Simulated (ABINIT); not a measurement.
**Phonon bands calculation, with input and output: LuN (part 2 of 4)**

LuN (Fm-3m, 2 atoms in the cell); Kohn-Sham DFT of a periodic cell, LDA, JTH PAW LDA v2.0, no spin polarisation (ABINIT 10.8.3); cutoff 707.5 eV, 4×4×4 k-mesh, fermi-dirac of 0.05 eV. The structure derives from an entry of the Crystallography Open Database.

Geometry of the input (Å; fractional positions):
```
0.0000  2.3440  2.3440
2.3440  0.0000  2.3440
2.3440  2.3440  0.0000
Lu 0.0000  0.0000  0.0000
N  0.5000  0.5000  0.5000
```

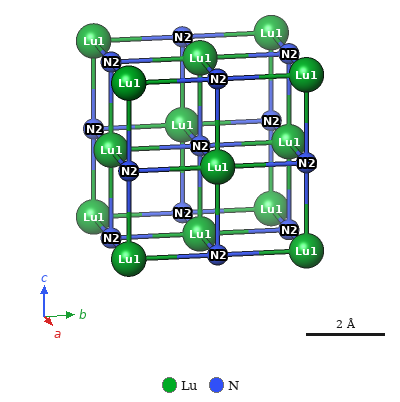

Fig. 1: The structure (ball-and-stick view of the cell 4 times as large as that of the calculation, set on its symmetry axes, seen slightly off an axis; atoms are numbered from 1 in the order of the input).

### What the program printed, continued
```
 Mean square residual over all n,k,spin=   25.631E-16; max=  99.636E-16
 reduced coordinates (array xred) for    2 atoms
       0.000000000000      0.000000000000      0.000000000000
       0.500000000000      0.500000000000      0.500000000000
 rms dE/dt=  0.0000E+00; max dE/dt=  0.0000E+00; dE/dt below (all hartree)
    1       0.000000000000      0.000000000000      0.000000000000
    2       0.000000000000      0.000000000000      0.000000000000

 cartesian coordinates (angstrom) at end:
    1      0.00000000000000     0.00000000000000     0.00000000000000
    2      2.34399580842550     2.34399580842550     2.34399580842550

 cartesian forces (hartree/bohr) at end:
    1     -0.00000000000000    -0.00000000000000    -0.00000000000000
    2     -0.00000000000000    -0.00000000000000    -0.00000000000000
 frms,max,avg= 0.0000000E+00 0.0000000E+00   0.000E+00  0.000E+00  0.000E+00 h/b

 cartesian forces (eV/Angstrom) at end:
    1     -0.00000000000000    -0.00000000000000    -0.00000000000000
    2     -0.00000000000000    -0.00000000000000    -0.00000000000000
 frms,max,avg= 0.0000000E+00 0.0000000E+00   0.000E+00  0.000E+00  0.000E+00 e/A
 length scales=  1.000000000000  1.000000000000  1.000000000000 bohr
              =  0.529177210544  0.529177210544  0.529177210544 angstroms
 Fermi (or HOMO) energy (hartree) =   0.31337   Average Vxc (hartree)=  -0.45061
 Eigenvalues (hartree) for nkpt=  10  k points:
 kpt#   1, nband= 23, wtk=  0.09375, kpt= -0.1250 -0.2500  0.0000 (reduced coord)
  -1.69551   -0.62523   -0.61300   -0.61231   -0.17858    0.16088    0.17700    0.17715
   0.18452    0.18813    0.18866    0.18983    0.21525    0.26234    0.27230    0.39486
   0.49318    0.50295    0.51668    0.55709    0.64680    0.89714    0.99815
      occupation numbers for kpt#   1
   2.00000    2.00000    2.00000    2.00000    2.00000    2.00000    2.00000    2.00000
   2.00000    2.00000    2.00000    2.00000    2.00000    2.00000    2.00000    0.00000
   0.00000    0.00000    0.00000    0.00000    0.00000    0.00000    0.00000
 prteigrs : prtvol=0 or 1, do not print more k-points.

--- !EnergyTerms
iteration_state     : {dtset: 1, }
comment             : Components of total free energy in Hartree
kinetic             :  2.02182641689542E+01
hartree             :  5.77061100445195E+01
xc                  : -8.28953134117614E+00
Ewald energy        : -1.83575242103046E+02
psp_core            :  1.32896190670261E+01
local_psp           : -1.44633503030224E+02
PAW spherical_terms : -4.30209948587110E+01
internal            : -2.88305278052658E+02
'-kT*entropy'       : -1.32960919880292E-08
total_energy        : -2.88305278065954E+02
total_energy_eV     : -7.84518627820762E+03
...

--- !EnergyTermsDC
iteration_state     : {dtset: 1, }
comment             : '"Double-counting" decomposition of free energy'
band_energy         : -3.57781983674187E+00
Ewald energy        : -1.83575242103046E+02
psp_core            :  1.32896190670261E+01
xc_dc               : -5.54726333282402E+01
PAW spherical_terms : -5.89692016554498E+01
internal            : -2.88305277856452E+02
'-kT*entropy'       : -1.32960919880292E-08
total_energy_dc     : -2.88305277869748E+02
total_energy_dc_eV  : -7.84518627286860E+03
...

--- !EnergyTermsWithPAWCore
iteration_state     : {dtset: 1, }
comment             : 'Components of total free energy, including PAW core contributions'
Total energy        : -1.46092438248942E+04
Total energy DC     : -1.46092438246980E+04
Total energy (eV)   : -3.97537776480909E+05
Total energy DC (eV): -3.97537776475570E+05
...

 Cartesian components of stress tensor (hartree/bohr^3)
  sigma(1 1)= -3.65923627E-06  sigma(3 2)=  0.00000000E+00
  sigma(2 2)= -3.65923627E-06  sigma(3 1)=  0.00000000E+00
  sigma(3 3)= -3.65923627E-06  sigma(2 1)=  0.00000000E+00

-Cartesian components of stress tensor (GPa)         [Pressure=  1.0766E-01 GPa]
- sigma(1 1)= -1.07658448E-01  sigma(3 2)=  0.00000000E+00
- sigma(2 2)= -1.07658448E-01  sigma(3 1)=  0.00000000E+00
- sigma(3 3)= -1.07658448E-01  sigma(2 1)=  0.00000000E+00

================================================================================
== DATASET  2 ==================================================================

--- !DatasetInfo
iteration_state: {dtset: 2, }
dimensions: {natom: 2, nkpt: 128, mband: 23, nsppol: 1, nspinor: 1, nspden: 1, mpw: 1111, }
cutoff_energies: {ecut:  26.0, pawecutdg:  48.0, }
electrons: {nelect:   3.00000000E+01, charge:   0.00000000E+00, occopt:   3.00000000E+00, tsmear:   1.83746611E-03, }
meta: {optdriver: 1, rfphon: 1, }
...

 mkfilename : getwfk/=0, take file _WFK from output of DATASET   1.

 Exchange-correlation functional for the present dataset will be:
  LDA: Perdew-Wang 92 LSD fit to Ceperley-Alder data - ixc=7
  J.P.Perdew and Y.Wang, PRB 45, 13244 (1992)

 Real(R)+Recip(G) space primitive vectors, cartesian coordinates (Bohr,Bohr^-1):
 R(1)=  0.0000000  4.4295101  4.4295101  G(1)= -0.1128793  0.1128793  0.1128793
 R(2)=  4.4295101  0.0000000  4.4295101  G(2)=  0.1128793 -0.1128793  0.1128793
 R(3)=  4.4295101  4.4295101  0.0000000  G(3)=  0.1128793  0.1128793 -0.1128793
 Unit cell volume ucvol=  1.7381894E+02 bohr^3
 Angles (23,13,12)=  6.00000000E+01  6.00000000E+01  6.00000000E+01 degrees
 setup1 : take into account q-point for computing boxcut.

 Coarse grid specifications (used for wave-functions):

 getcut: wavevector=  0.0000  0.0000  0.0000  ngfft=  30  30  30
         ecut(hartree)=     26.000   => boxcut(ratio)=   2.08872

 Fine grid specifications (used for densities):

 getcut: wavevector=  0.0000  0.0000  0.0000  ngfft=  40  40  40
         ecut(hartree)=     48.000   => boxcut(ratio)=   2.04740
--------------------------------------------------------------------------------

 ==>  initialize data related to q vector <==

 The list of irreducible perturbations for this q vector is:
    1)    idir= 1    ipert=   1
    2)    idir= 1    ipert=   2

================================================================================

 The perturbation idir=   2  ipert=   1 is
 symmetric of a previously calculated perturbation.
 So, its SCF calculation is not needed.

 The perturbation idir=   3  ipert=   1 is
 symmetric of a previously calculated perturbation.
 So, its SCF calculation is not needed.

 The perturbation idir=   2  ipert=   2 is
 symmetric of a previously calculated perturbation.
 So, its SCF calculation is not needed.

 The perturbation idir=   3  ipert=   2 is
 symmetric of a previously calculated perturbation.
 So, its SCF calculation is not needed.

--------------------------------------------------------------------------------
 Perturbation wavevector (in red.coord.)   0.000000  0.000000  0.000000
 Perturbation : displacement of atom   1   along direction   1
 Found     4 symmetries that leave the perturbation invariant.
 symkpt : the number of k-points, thanks to the symmetries,
 is reduced to    40 .

--------------------------------------------------------------------------------

--------------------------------------------------------------------------------

 dfpt_looppert : total number of electrons, from k and k+q
  fully or partially occupied states are    3.000000E+01 and    3.000000E+01.
 Initialisation of the first-order wave-functions :
  ireadwf=   0

--- !BeginCycle
iteration_state: {dtset: 2, }
solver: {iscf: 7, nstep: 80, nline: 4, wfoptalg: 10, }
tolerances: {tolvrs: 1.00E-09, }
...

     iter   2DEtotal(Ha)        deltaE(Ha) residm    vres2
-ETOT  1   6724.8389189012      5.171E+03 1.215E+02 2.407E+07
 ETOT  2   135.88249155126     -6.589E+03 8.228E+01 1.162E+05
 ETOT  3   13.494936887170     -1.224E+02 5.543E+00 6.053E+04
 ETOT  4   3.3575904913525     -1.014E+01 1.229E+00 5.650E+03
 ETOT  5   1.9210669830683     -1.437E+00 1.148E-02 6.120E+01
 ETOT  6   1.8909657131068     -3.010E-02 4.787E-03 8.151E+00
 ETOT  7   1.8880508515846     -2.915E-03 1.407E-04 1.593E-01
 ETOT  8   1.8879172979475     -1.336E-04 3.817E-05 2.231E-01
 ETOT  9   1.8878678732810     -4.942E-05 1.751E-06 1.975E-03
 ETOT 10   1.8878669107050     -9.626E-07 1.957E-07 2.794E-05
 ETOT 11   1.8878668698650     -4.084E-08 1.521E-08 4.659E-06
 ETOT 12   1.8878668644331     -5.432E-09 3.008E-09 2.068E-07
 ETOT 13   1.8878668643749     -5.798E-11 3.673E-10 3.582E-07
 ETOT 14   1.8878668642544     -1.205E-10 7.748E-11 4.985E-09
 ETOT 15   1.8878668642489     -5.457E-12 7.320E-12 8.494E-11

 At SCF step   15       vres2   =  8.49E-11 < tolvrs=  1.00E-09 =>converged.
================================================================================

 ----iterations are completed or convergence reached----

 Mean square residual over all n,k,spin=   33.778E-15; max=  73.201E-13

 2DEtotal=    0.1887866864E+01 Ha. Also 2DEtotal=    0.513714744241E+02 eV
    (2DErelax=   -1.5523869727E+03 Ha. 2DEnonrelax=    1.5542748395E+03 Ha)
    (  non-var. 2DEtotal :    1.8878645726E+00 Ha)

--------------------------------------------------------------------------------
 Perturbation wavevector (in red.coord.)   0.000000  0.000000  0.000000
 Perturbation : displacement of atom   2   along direction   1
 Found     4 symmetries that leave the perturbation invariant.
 symkpt : the number of k-points, thanks to the symmetries,
 is reduced to    40 .

--------------------------------------------------------------------------------

--------------------------------------------------------------------------------

 dfpt_looppert : total number of electrons, from k and k+q
  fully or partially occupied states are    3.000000E+01 and    3.000000E+01.
 Initialisation of the first-order wave-functions :
  ireadwf=   0

--- !BeginCycle
iteration_state: {dtset: 2, }
solver: {iscf: 7, nstep: 80, nline: 4, wfoptalg: 10, }
tolerances: {tolvrs: 1.00E-09, }
...

     iter   2DEtotal(Ha)        deltaE(Ha) residm    vres2
-ETOT  1   138.44127300071     -4.690E+02 8.855E+00 6.410E+05
 ETOT  2   6.9184880539618     -1.315E+02 7.987E-01 2.645E+04
 ETOT  3   2.3373553619135     -4.581E+00 2.934E-01 7.578E+02
 ETOT  4   2.2153003095472     -1.221E-01 3.664E-02 3.504E+01
 ETOT  5   2.2082713841044     -7.029E-03 2.329E-03 3.031E-01
 ETOT  6   2.2081382977554     -1.331E-04 9.039E-04 2.861E-02
 ETOT  7   2.2081246768596     -1.362E-05 4.246E-05 2.740E-03
 ETOT  8   2.2081213750324     -3.302E-06 2.432E-05 1.409E-03
 ETOT  9   2.2081208274900     -5.475E-07 1.181E-06 1.623E-05
 ETOT 10   2.2081208151033     -1.239E-08 6.916E-07 4.818E-06
 ETOT 11   2.2081208104573     -4.646E-09 3.602E-08 2.689E-07
 ETOT 12   2.2081208102703     -1.870E-10 2.050E-08 5.149E-08
 ETOT 13   2.2081208102278     -4.252E-11 1.094E-09 2.377E-09
 ETOT 14   2.2081208102134     -1.444E-11 6.164E-10 2.218E-10

 At SCF step   14       vres2   =  2.22E-10 < tolvrs=  1.00E-09 =>converged.
================================================================================

 ----iterations are completed or convergence reached----

 Mean square residual over all n,k,spin=   10.279E-13; max=  61.641E-11

 2DEtotal=    0.2208120810E+01 Ha. Also 2DEtotal=    0.600860282445E+02 eV
    (2DErelax=   -6.0528143614E+02 Ha. 2DEnonrelax=    6.0748955695E+02 Ha)
    (  non-var. 2DEtotal :    2.2081199920E+00 Ha)

================================================================================

 ---- first-order wavefunction calculations are completed ----

 ==> Compute Derivative Database <==

  Dynamical matrix, in cartesian coordinates,
   if specified in the inputs, asr has been imposed
     j1       j2             matrix element
  dir pert dir pert     real part    imaginary part

   1    1   1    1         0.0433236481         0.0000000000
   1    1   1    2        -0.0433236481         0.0000000000

   2    1   2    1         0.0433236481         0.0000000000
   2    1   2    2        -0.0433236481         0.0000000000

   3    1   3    1         0.0433236481         0.0000000000
   3    1   3    2        -0.0433236481         0.0000000000

   1    2   1    1        -0.0433236816         0.0000000000
   1    2   1    2         0.0433236816         0.0000000000

   2    2   2    1        -0.0433236816         0.0000000000
   2    2   2    2         0.0433236816         0.0000000000

   3    2   3    1        -0.0433236816         0.0000000000
   3    2   3    2         0.0433236816         0.0000000000

  Phonon wavevector (reduced coordinates) :  0.00000  0.00000  0.00000
 Phonon energies in Hartree :
   0.000000E+00  0.000000E+00  0.000000E+00  1.353745E-03  1.353745E-03
   1.353745E-03
 Phonon frequencies in cm-1    :
   0.000000E+00  0.000000E+00  0.000000E+00  2.971126E+02  2.971126E+02
   2.971126E+02

================================================================================
== DATASET  3 ==================================================================

--- !DatasetInfo
iteration_state: {dtset: 3, }
dimensions: {natom: 2, nkpt: 256, mband: 23, nsppol: 1, nspinor: 1, nspden: 1, mpw: 1111, }
cutoff_energies: {ecut:  26.0, pawecutdg:  48.0, }
electrons: {nelect:   3.00000000E+01, charge:   0.00000000E+00, occopt:   3.00000000E+00, tsmear:   1.83746611E-03, }
meta: {optdriver: 1, rfphon: 1, }
...

 mkfilename : getwfk/=0, take file _WFK from output of DATASET   1.

 Exchange-correlation functional for the present dataset will be:
  LDA: Perdew-Wang 92 LSD fit to Ceperley-Alder data - ixc=7
  J.P.Perdew and Y.Wang, PRB 45, 13244 (1992)

 Real(R)+Recip(G) space primitive vectors, cartesian coordinates (Bohr,Bohr^-1):
 R(1)=  0.0000000  4.4295101  4.4295101  G(1)= -0.1128793  0.1128793  0.1128793
 R(2)=  4.4295101  0.0000000  4.4295101  G(2)=  0.1128793 -0.1128793  0.1128793
 R(3)=  4.4295101  4.4295101  0.0000000  G(3)=  0.1128793  0.1128793 -0.1128793
 Unit cell volume ucvol=  1.7381894E+02 bohr^3
 Angles (23,13,12)=  6.00000000E+01  6.00000000E+01  6.00000000E+01 degrees
 setup1 : take into account q-point for computing boxcut.

 Coarse grid specifications (used for wave-functions):

 getcut: wavevector=  0.5000  0.0000  0.0000  ngfft=  30  30  30
         ecut(hartree)=     26.000   => boxcut(ratio)=   2.01746

 Fine grid specifications (used for densities):

 getcut: wavevector=  0.5000  0.0000  0.0000  ngfft=  45  45  45
         ecut(hartree)=     48.000   => boxcut(ratio)=   2.20126

 getcut : COMMENT -
  Note that boxcut > 2.2 ; recall that boxcut=Gcut(box)/Gcut(sphere) = 2
  is sufficient for exact treatment of convolution.
  Such a large boxcut is a waste : you could raise ecut
  e.g. ecut=   58.146383 Hartrees makes boxcut=2

--------------------------------------------------------------------------------

 ==>  initialize data related to q vector <==

 The list of irreducible perturbations for this q vector is:
    1)    idir= 1    ipert=   1
    2)    idir= 2    ipert=   1
    3)    idir= 1    ipert=   2
    4)    idir= 2    ipert=   2

================================================================================

 The perturbation idir=   3  ipert=   1 is
 symmetric of a previously calculated perturbation.
 So, its SCF calculation is not needed.

 The perturbation idir=   3  ipert=   2 is
 symmetric of a previously calculated perturbation.
 So, its SCF calculation is not needed.

--------------------------------------------------------------------------------
 Perturbation wavevector (in red.coord.)   0.500000  0.000000  0.000000
 Perturbation : displacement of atom   1   along direction   1
 Found     2 symmetries that leave the perturbation invariant.
 symkpt : the number of k-points, thanks to the symmetries,
 is reduced to   144 .

--------------------------------------------------------------------------------

--------------------------------------------------------------------------------

 dfpt_looppert : total number of electrons, from k and k+q
  fully or partially occupied states are    3.000000E+01 and    3.000000E+01.
 Initialisation of the first-order wave-functions :
  ireadwf=   0

--- !BeginCycle
iteration_state: {dtset: 3, }
solver: {iscf: 7, nstep: 80, nline: 4, wfoptalg: 10, }
tolerances: {tolvrs: 1.00E-09, }
...

     iter   2DEtotal(Ha)        deltaE(Ha) residm    vres2
-ETOT  1   27283.613818557      2.562E+04 4.841E+02 4.624E+08
 ETOT  2   2635.3475259774     -2.465E+04 2.464E+02 1.376E+07
 ETOT  3   1567.5732913426     -1.068E+03 3.762E+01 2.350E+07
 ETOT  4   83.852687669785     -1.484E+03 4.983E+00 1.916E+06
 ETOT  5   11.612624663324     -7.224E+01 7.945E+00 5.961E+03
 ETOT  6   10.494850413782     -1.118E+00 3.187E-01 6.705E+02
 ETOT  7   10.336550059712     -1.583E-01 9.828E-02 4.859E+01
 ETOT  8   10.328656620843     -7.893E-03 7.874E-03 4.733E+00
 ETOT  9   10.328365369092     -2.913E-04 2.283E-03 4.138E-01
 ETOT 10   10.328340184426     -2.518E-05 2.166E-04 5.069E-03
 ETOT 11   10.328339104413     -1.080E-06 6.092E-05 7.253E-04
 ETOT 12   10.328339025428     -7.898E-08 5.600E-06 6.583E-05
 ETOT 13   10.328339017384     -8.044E-09 1.646E-06 7.920E-06
 ETOT 14   10.328339016770     -6.144E-10 1.536E-07 1.480E-07
 ETOT 15   10.328339016724     -4.547E-11 4.489E-08 2.606E-08
 ETOT 16   10.328339016584     -1.405E-10 4.220E-09 8.699E-09
 ETOT 17   10.328339016776      1.928E-10 1.225E-09 6.545E-10

 At SCF step   17       vres2   =  6.54E-10 < tolvrs=  1.00E-09 =>converged.
================================================================================

 ----iterations are completed or convergence reached----
```

Time and hardware: the ABINIT run behind this took 33 min of wall time on one thread of Arm Neoverse V1. The host was shared, so the time is rough.
